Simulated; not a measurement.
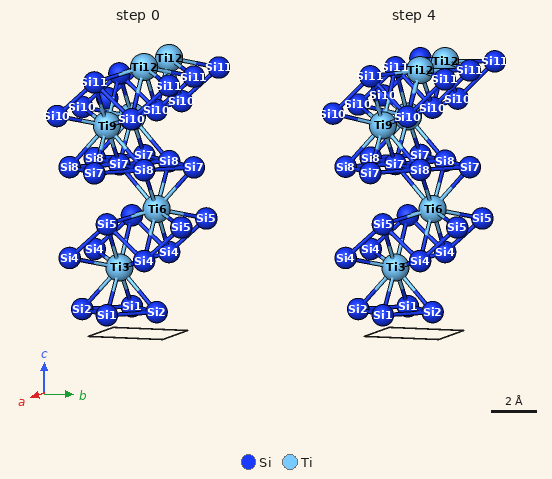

The structure of a slab of composition TiSi2 (cut from the Cmcm phase) before (left) and after (right) a constrained relaxation, at one scale.

A ball-and-stick model of the cell of the calculation, outlined in the plane, without the vacuum, seen slightly off an axis.

Case: clean slab, lower half held. The slab is the (0 1 0) face of TiSi2. 6 atoms are held fixed.

These are results of DFT PBEsol, scalar-relativistic, plane waves, PAW, not measurements. Settings: plane-wave cutoff 420 eV; k-point mesh 8 × 8 × 1; occupations gaussian; smearing width 0.1 eV; no spin polarisation; dipole correction; atoms relaxed in a fixed cell; force threshold 0.03 eV/Å; at most 70 steps.

### Describe what moved and what it gained.

The atom that moves furthest is Si11 (0.28 Å along the normal (+c)). By element the largest moves are Si 0.28 Å, Ti 0.14 Å. The cell doesn't change. Near-neighbour distances that change, for instance: Ti9–Si11 2.792 → 3.008 Å, Si10–Ti12 2.792 → 2.599 Å, Ti9–Ti12 3.263 → 3.140 Å, Si10–Si11 2.393 → 2.506 Å. Bond angles that change, for instance: Si11–Ti12–Si11 154.4° → 173.2°, Si10–Ti12–Si11 105.1° → 115.6°, Si10–Ti12–Si10 78.1° → 85.2°. The energy falls by 0.211 eV per cell of the calculation in 4 geometry steps. The largest force component left free by the constraints goes from 1.2 to 0.017 eV/Å.

A run of the PBEsol relaxation behind this (12 atoms in its input) needed 4.1 min (wall time) on one thread of Intel Xeon Platinum 8375C (Ice Lake), with a peak memory of 0.75 GiB. Launch command: `dft run input.yaml --threads 1 --pin off --max-ram 2560MiB --backend cpu --events-out ev --progress --plain --runs-dir out`. The host was shared with other jobs. The program was a development build.
